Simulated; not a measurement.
## Electronic structure of MnO2 in real space

```cif
data_structure
_symmetry_space_group_name_H-M 'P 1'
_symmetry_Int_Tables_number 1
_cell_length_a 4.3306
_cell_length_b 4.4623
_cell_length_c 2.8625
_cell_angle_alpha 90.000
_cell_angle_beta 90.000
_cell_angle_gamma 90.000
_cell_volume 55.32
loop_
_atom_site_label
_atom_site_type_symbol
_atom_site_fract_x
_atom_site_fract_y
_atom_site_fract_z
_atom_site_occupancy
Mn1 Mn 0.50000 0.50000 0.50000 1
Mn2 Mn 0.00000 0.00000 0.00000 1
O1 O 0.21399 0.82296 0.50000 1
O2 O 0.28601 0.32296 0.00000 1
O3 O 0.71399 0.67704 0.00000 1
O4 O 0.78601 0.17704 0.50000 1
```

Space group Pnnm; a cell that goes back to a database of computed crystals (as listed there, or changed since), not necessarily the ambient phase; computed pressure about 6 GPa in this cell; the SCF solution may not be the lowest one; the program warned that another magnetic order may lie lower; spin-polarised.

Computed with Kohn-Sham DFT of a periodic cell, PBE, built-in PAW.

In a PAW calculation such maps are meaningful between the atoms, not at the nuclei.

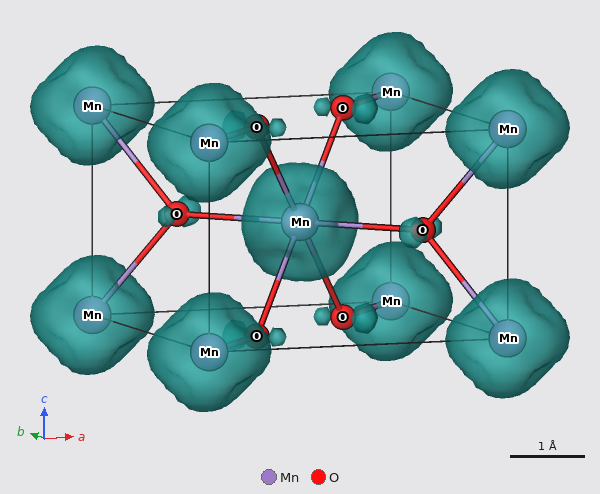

Figure 1. Isosurface of the magnetisation density (up minus down) at +0.3 e/Å³ (teal), seen slightly off an axis. Sticks mark near contacts.

Which atoms carry the moments, and with what signs?

Answer. The largest spin moments sit on Mn: +2.4 μB (×2) in one cell of 6 atoms, with smaller moments on O (up to +0.10 μB): parallel main moments (a ferromagnetic arrangement) in this solution. The cell of the calculation (6 atoms) carries 6.0 μB of net spin moment.

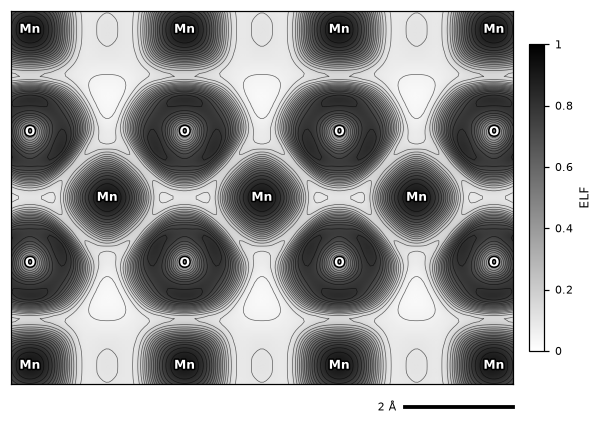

Figure 2. ELF on the (11̄0) plane of the conventional cell.

Read the bonding off the picture.

Answer.
- The section cuts through Mn and O sites.
- Mn–O (1.88 Å): the ELF peaks at about 0.80 in the valence shell of O, 0.6 Å from its nucleus, and is about 0.25 at the midpoint: no shared electron pair shows on this line.
- The features right at Mn lie inside the PAW spheres, where the map follows smoothed inner orbitals and isn't to be read closely.

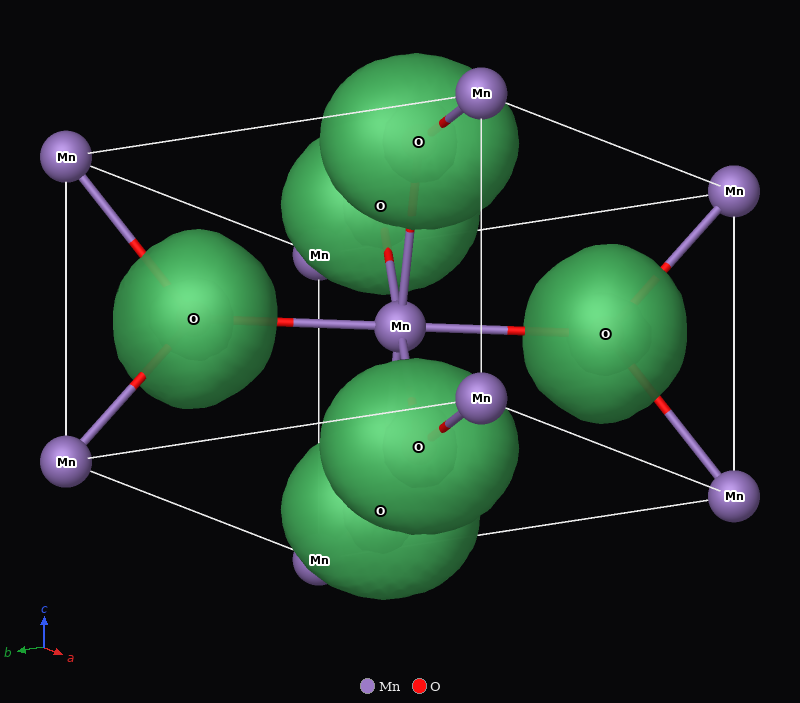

Figure 3. Isosurface of the electron localisation function at 0.7 (green), seen at an oblique angle. Only the valence region is drawn (cores and ρ < 0.01 e/Å³ removed). Sticks mark near contacts.

What do the ELF domains correspond to?

Answer. The surface consists of four regions wrapped around O (the valence shell of each), counted in one cell of 6 atoms. Regions shared between cells count once.

Timing: the PBE single point behind this (6 atoms in its input) took 13 s of wall time on 2 threads of Arm Neoverse V2, with a peak memory of 0.53 GiB. Launch command: `dft run input.yaml --threads 2 --pin off --max-ram 5120MiB --backend cpu --events-out ev --progress --plain --runs-dir out`. The host was shared, and the program was a development build.
